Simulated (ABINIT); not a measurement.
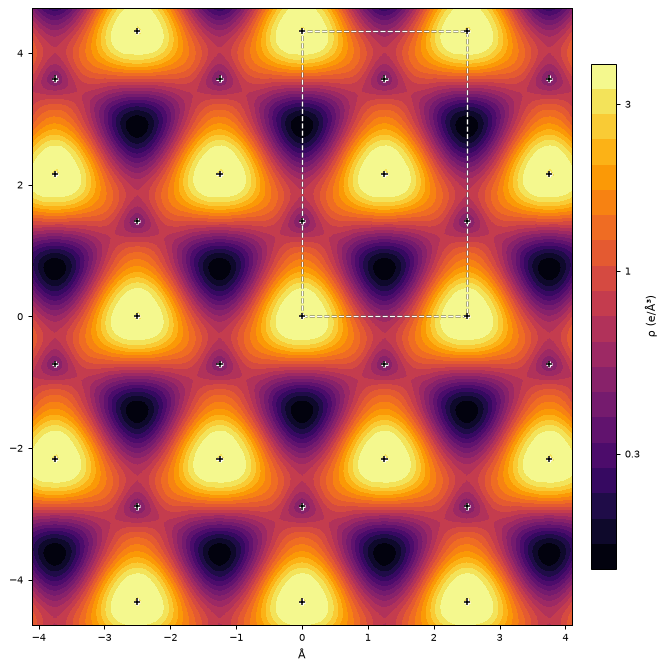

The valence charge density (pseudo) on a plane through atoms (crosses mark nuclei in the plane).

The calculation used Kohn-Sham DFT of a periodic cell, PBE, JTH PAW PBE v2.0 (ABINIT).

Candidates:
A. Ag, a = 4.09 Å, b = 4.09 Å, c = 4.09 Å, α = 90.00°, β = 90.00°, γ = 90.00°. Space group Fm-3m; computed pressure about 5 GPa in this cell.
B. BN, a = 2.50 Å, b = 6.99 Å, c = 4.33 Å, α = 90.00°, β = 90.00°, γ = 90.00°. Space group Fmm2; a structure from a database of computed crystals, not necessarily the ambient phase; computed pressure about 3 GPa in this cell.
C. PtS2, a = 3.54 Å, b = 3.54 Å, c = 5.04 Å, α = 90.00°, β = 90.00°, γ = 120.00°. Space group P-3m1; not relaxed (largest force 1.4 eV/Å); computed pressure about 12 GPa in this cell.

> Which candidate gave the map?

Candidate B: BN on the (010) plane of the conventional cell, which holds N and B. B–N (1.44 Å): ρ is about 1.8 e/Å³ halfway.

Wall-clock times: PBE band structure, 20 s; PBE single point (2 runs, 2 to 3 atoms), 34 to 68 s each. They ran on one thread of Arm Neoverse V1. Launch command: `abinit run.abi > log 2>&1`. This isn't a like-for-like benchmark. The hosts were shared, so the times are rough.
